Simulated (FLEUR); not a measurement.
## A series of single points on TiAl3

System: TiAl3 (4 atoms in the cell).
Method: Kohn-Sham DFT of a periodic cell, PBE, all-electron, no spin polarisation (FLEUR MaX-R8.1 (later development tree)).

The 5 runs differ only in the geometry, by an even scaling of the cell at fixed fractional positions. The structure derives from a Materials Project entry.

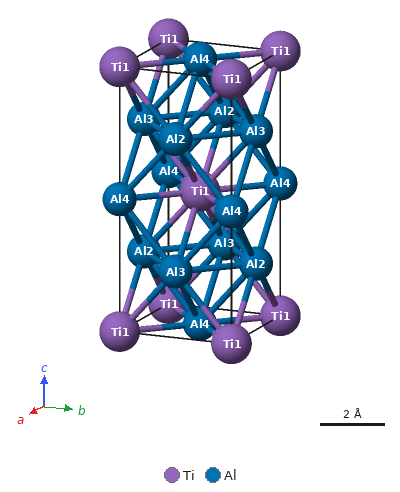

Figure 1. The structure of run 3 (ball-and-stick view of the cell 2 times as large as that of the calculation, set on its symmetry axes, seen slightly off an axis; atoms are numbered from 1 in the order of the input). An atom can appear more than once, as a periodic image.

**Input of run 3**
```
<?xml version="1.0" encoding="UTF-8" standalone="no"?>
<fleurInput fleurInputVersion="0.39">
   <comment>
      TiAl3                                                                                               
   </comment>
   <calculationSetup>
      <cutoffs Kmax="4.56" Gmax="14.1" GmaxXC="14.1" numbands="0"/>
      <scfLoop itmax="60" minDistance="0.00001" maxIterBroyd="15" imix="Anderson" alpha="0.05" precondParam="0.0" spinf="2.0" sdNocoIR="T"/>
      <coreElectrons ctail="T" frcor="F" kcrel="0" coretail_lmax="0"/>
      <xcFunctional name="pbe" relativisticCorrections="F"/>
      <magnetism jspins="1"/>
      <soc l_soc="F" theta="0.0" phi="0.0" spav="F"/>
      <expertModes spex="0" secvar="F"/>
      <geometryOptimization l_f="F" forcealpha="1.0" forcemix="BFGS" epsdisp="0.00001" epsforce="0.00001"/>
      <ldaU l_linMix="F" mixParam="0.05" spinf="1.0"/>
   </calculationSetup>
   <cell>
      <bzIntegration valenceElectrons="45.0" mode="hist" fermiSmearingEnergy="0.00183747">
         <kPointListSelection listName="default-1"/>
         <!-- k-points included here -->
         <xi:include xmlns:xi="http://www.w3.org/2001/XInclude" href="kpts.xml"> </xi:include>
      </bzIntegration>
      <!-- symmetry operations included here -->
      <xi:include xmlns:xi="http://www.w3.org/2001/XInclude" href="sym.xml"> </xi:include>
      <bulkLattice scale="1.0000000000">
         <bravaisMatrix>
            <row-1>   -3.6114683926255675     3.6114683926255675     8.0892916521045848</row-1>
            <row-2>    3.6114683926255675    -3.6114683926255675     8.0892916521045848</row-2>
            <row-3>    3.6114683926255675     3.6114683926255675    -8.0892916521045848</row-3>
         </bravaisMatrix>
      </bulkLattice>
   </cell>
   <atomSpecies>
      <species name="Titanium (Ti)" element="Ti" atomicNumber="22">
         <mtSphere radius="2.44" gridPoints="829" logIncrement="0.015"/>
         <atomicCutoffs lmax="10" lnonsphr="10"/>
         <electronConfig flipSpins="F">
            <coreConfig>(1s1/2) (2s1/2) (2p1/2) (2p3/2)</coreConfig>
            <valenceConfig>(3s1/2) (3p1/2) (3p3/2) (4s1/2) (3d3/2) (3d5/2)</valenceConfig>
            <stateOccupation state="(3d3/2)" spinUp="0.400000" spinDown="0.400000"/>
            <stateOccupation state="(3d5/2)" spinUp="0.600000" spinDown="0.600000"/>
         </electronConfig>
         <energyParameters s="4" p="4" d="3" f="4"/>
         <lo type="SCLO" l="0" n="3" eDeriv="0"/>
         <lo type="SCLO" l="1" n="3" eDeriv="0"/>
         <lo type="SCLO" l="1" n="3" eDeriv="1"/>
         <lo type="SCLO" l="2" n="3" eDeriv="2"/>
         <lo type="SCLO" l="3" n="4" eDeriv="2"/>
      </species>
      <species name="Aluminum (Al)" element="Al" atomicNumber="13">
         <mtSphere radius="2.15" gridPoints="735" logIncrement="0.016"/>
         <atomicCutoffs lmax="9" lnonsphr="9"/>
         <electronConfig flipSpins="F">
            <coreConfig>(1s1/2)</coreConfig>
            <valenceConfig>(2s1/2) (2p1/2) (2p3/2) (3s1/2) (3p1/2) (3p3/2)</valenceConfig>
            <stateOccupation state="(3p1/2)" spinUp="0.166667" spinDown="0.166667"/>
            <stateOccupation state="(3p3/2)" spinUp="0.333333" spinDown="0.333333"/>
         </electronConfig>
         <energyParameters s="3" p="3" d="3" f="4"/>
         <lo type="SCLO" l="0" n="2" eDeriv="0"/>
         <lo type="SCLO" l="1" n="2" eDeriv="0"/>
         <lo type="SCLO" l="2" n="3" eDeriv="2"/>
         <lo type="SCLO" l="3" n="4" eDeriv="2"/>
      </species>
   </atomSpecies>
   <atomGroups>
      <atomGroup species="Titanium (Ti)">
         <relPos label="                   1">.0000000000 .0000000000 .0000000000</relPos>
         <force calculate="T" relaxXYZ="TTT"/>
      </atomGroup>
      <atomGroup species="Aluminum (Al)">
         <relPos label="                   2">1.000/4.000 -1.000/4.000 1.000/2.000</relPos>
         <relPos label="                   3">-1.000/4.000 1.000/4.000 1.000/2.000</relPos>
         <force calculate="T" relaxXYZ="TTT"/>
      </atomGroup>
      <atomGroup species="Aluminum (Al)">
         <relPos label="                   4">1.000/2.000 1.000/2.000 .0000000000</relPos>
         <force calculate="T" relaxXYZ="TTT"/>
      </atomGroup>
   </atomGroups>
   <output dos="F" band="F" slice="F">
      <checks vchk="F" cdinf="F"/>
      <bandDOS minEnergy="-.5*Htr" maxEnergy="0.5*Htr" sigma="0.015" storeEVData="T"/>
      <vacuumDOS vacdos="F" integ="F" star="F" nstars="0" locx1="0.0" locy1="0.0" locx2="0.0" locy2="0.0" nstm="0" tworkf="0.0"/>
      <unfoldingBand unfoldBand="F" supercellX="1" supercellY="1" supercellZ="1"/>
      <plotting iplot="0" polar="F">
         <plot TwoD="T" vec1="  1.0  0.0  0.0" vec2="  0.0  1.0  0.0" vec3="  0.0  0.0  1.0" zero="  0.0  0.0  0.0" file="plot"/>
      </plotting>
      <chargeDensitySlicing numkpt="0" minEigenval="0.0" maxEigenval="0.0" nnne="0" pallst="F"/>
      <specialOutput eonly="F"/>
      <moessbauerParams electricFieldGradient="T" isomerShift="T" coreHyperfine="T" valenceHyperfine="T"/>
      <magneticCircularDichroism mcd="F" energyLo="-10.0" energyUp="0.0"/>
   </output>
  <!-- We include the file relax.xml here to enable relaxations (see documentation) -->
  <xi:include xmlns:xi="http://www.w3.org/2001/XInclude" href="relax.xml"> <xi:fallback/> </xi:include>
</fleurInput>
```

Command:
```bash
inpgen -f crystal.txt -profile fastHighL; fleur_MPI
```

Run 4 has the same physical settings and fractional positions; its lattice vectors (Å) are:
```
  -1.936256    1.936256    4.337000
   1.936256   -1.936256    4.337000
   1.936256    1.936256   -4.337000
```

**Results, with one run withheld**

```csv
run,volume per atom (Å³),"free energy per atom, from the lowest run given (meV)"
1,14.696,34.19
2,15.009,17.54
3,15.634,0.00
4,16.260,?
5,16.572,6.12
```

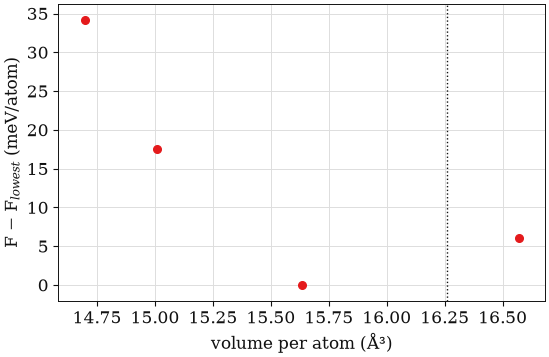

Figure 2. Free energy per atom of the runs given; the dotted line marks run 4.

Fit the runs given and predict run 4.

A quadratic polynomial in V^(−2/3) (the Birch–Murnaghan form), fitted to the 4 runs given, misses them by at most 0.01 meV per atom. With x = V^(−2/3) − 0.16120 Å⁻², it reads F = 3.1364 + 3080 x + 4.739e+05 x² (meV per atom). At run 4 it gives 0.31 meV per atom, and the run itself gives 0.31. The fit has its minimum at 15.930 Å³ per atom, where V d²F/dV² gives 106 GPa. Cell shape and fractional positions are held, so this is the stiffness under even scaling; the relaxed bulk modulus wasn't computed.

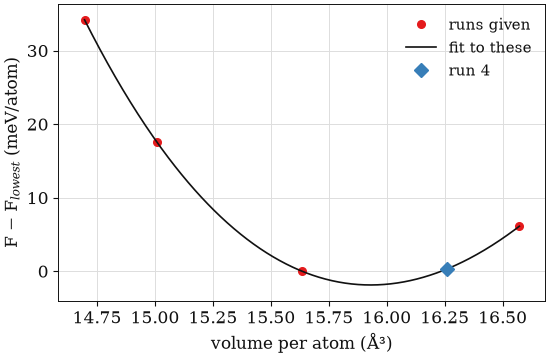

Figure 3. The fit and the withheld run.

**Output (run 4)**
```
Welcome to FLEUR        (www.flapw.de)
      MaX-Release 8.1          (www.max-centre.eu)

 ========== k-point set info ==========
 Selected k-point list: default-1
 k-point list type: mesh
 10 x 10 x 10
 Number of k points: 102

 ------------Calculation Setup---------------------------
 Number of MPI-tasks      :            1
 Number of PE/node        :            1
 Number of OMP-threads    :            1
 Most efficient MPI parallelization for:
           1           2           3           6          17          34          51         102
 Additional eigenvalue parallelization possible
 Number of basis functions:          868
 Approximate size of matrices (H+S) per k-point:         0.011 GB
 --------------------------------------------------------

 Iteration:     1   Distance:       4.69276569 me/bohr^3

 Iteration:     2   Distance:       4.42191108 me/bohr^3

 Iteration:     3   Distance:       1.73328641 me/bohr^3

 Iteration:     4   Distance:       1.22248406 me/bohr^3

 Iteration:     5   Distance:       0.44481977 me/bohr^3

 Iteration:     6   Distance:       0.16959046 me/bohr^3

 Iteration:     7   Distance:       0.09273971 me/bohr^3

 Iteration:     8   Distance:       0.09943927 me/bohr^3

 Iteration:     9   Distance:       0.01299332 me/bohr^3

 Iteration:    10   Distance:       0.00977087 me/bohr^3

 Iteration:    11   Distance:       0.00364025 me/bohr^3

 Iteration:    12   Distance:       0.00141532 me/bohr^3

 Iteration:    13   Distance:       0.00077829 me/bohr^3

 Iteration:    14   Distance:       0.00004849 me/bohr^3

 Iteration:    15   Distance:       0.00004038 me/bohr^3

 Iteration:    16   Distance:       0.00002949 me/bohr^3

 Iteration:    17   Distance:       0.00001265 me/bohr^3

 Iteration:    18   Distance:       0.00000308 me/bohr^3

 ********************************************************************
 Run finished successfully
 Stop message:
   all done
 ********************************************************************
```

Run times: 5 timed runs behind this (PBE equation of state; inputs of 4 atoms) needed 8.5 to 11 min of wall time each (median 9.8 min), on one thread of Intel Xeon at 2.7 GHz. The hosts were shared with other jobs.
